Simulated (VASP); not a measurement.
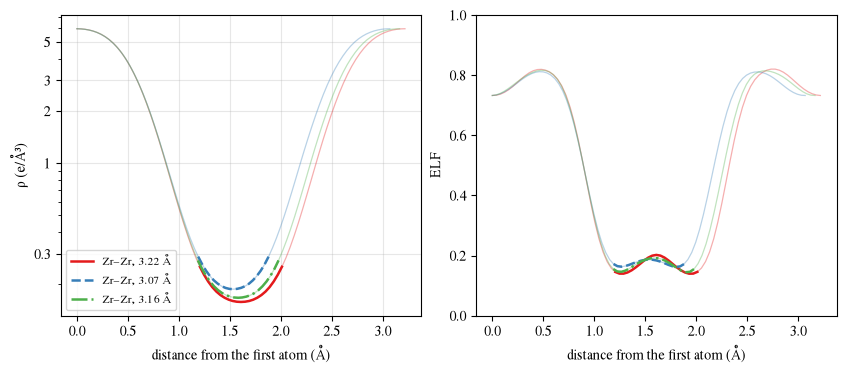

Figure. Zr. Valence electron density and electron localisation function along straight lines between neighbouring atoms. Thin, pale parts lie inside the atomic spheres.

Space group P-1; changed on purpose from its base cell (cell strained at random at fixed volume); computed pressure about −3 GPa in this cell.

These are results of Kohn-Sham DFT of a periodic cell, PBE, VASP PAW PBE potentials, recommended in VASP, not measurements.

Core electrons are frozen (PAW), and the valence fields are smoothed inside the atomic spheres.

Q: What can be read from the curves?

A: Zr–Zr (3.22 Å): the density is about 0.16 e/Å³ at the midpoint; the ELF is about 0.20 at the midpoint; no localised pair shows between them.
Zr–Zr (3.07 Å): ρ at the midpoint is about 0.19 e/Å³; the ELF is about 0.20 at the midpoint: no shared electron pair shows on this line.
Zr–Zr (3.16 Å): ρ at the midpoint is about 0.17 e/Å³; the ELF is about 0.20 at the midpoint; no shared electron pair shows on this line.

Timing: the PBE single point behind this took 43 s (wall time) on one MPI rank of Intel Xeon Platinum 8559C (Emerald Rapids). The command was `mpirun -np 1 vasp_std > vasp.out`. The host was shared with other jobs, which can slow a run.
